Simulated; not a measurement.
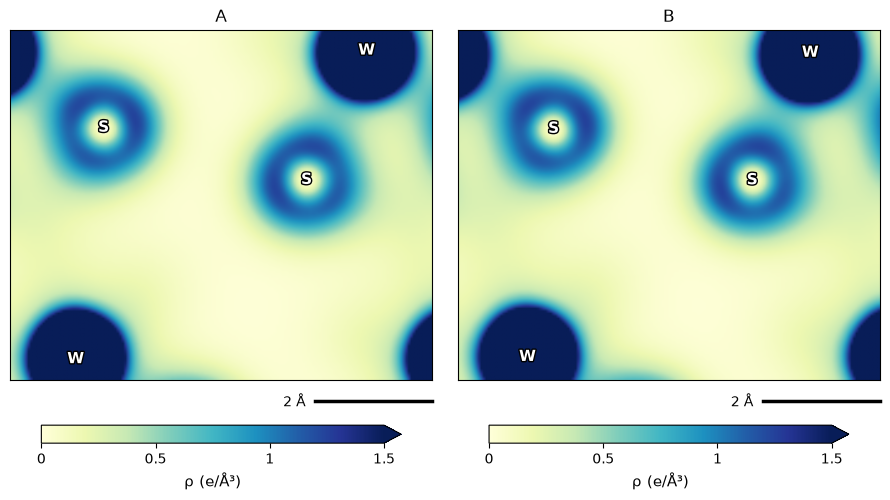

WS$_{2}$. The valence charge density (pseudo) of two cells that differ in size and shape, on the (101̄) plane of each (indices in the axes of the calculation cell), at one length scale and on one colour scale; one has 17.0 and the other 17.9 Å³ an atom.

Space group R3m.

All numbers below come from DFT, PBEsol, PAW with the program's default frozen-core files, scalar-relativistic.

The density is the valence pseudo-density of a PAW calculation; it isn't the true density close to the nuclei.

The larger cell:

```
W S
1.0
     3.15800    0.00000    0.00000
    -1.57900    0.91164    6.22496
     1.57900   -2.73491    0.00000
W S
1 2
Direct
  0.00000 0.00000 0.00000
  0.75030 0.25090 0.75030
  0.58100 0.74300 0.58100
```

The smaller cell: a = 3.115 Å, b = 6.340 Å, c = 3.115 Å, α = 104.22°, β = 60.00°, γ = 104.22°.

Q: Which is the denser cell? Describe the effect of the change.

A: Panel B is the smaller cell, by 5 % in volume. From the larger cell to the smaller, one W–S contact goes from 2.43 to 2.38 Å, and the density at its midpoint from 0.61 to 0.66 e/Å³; the pressure goes from −2.3 to 7 GPa.

Cost: of two timed runs behind this (inputs of 3 atoms), the shorter needed 21 s of wall time and the longer 22 s, on one thread of Intel Xeon 6975P-C (Granite Rapids). Launch command: `dft run input.yaml --threads 1 --pin off --max-ram 4096MiB --backend cpu --events-out ev --progress --plain --runs-dir out`. The hosts were shared, so the times are rough. The program was a development build.
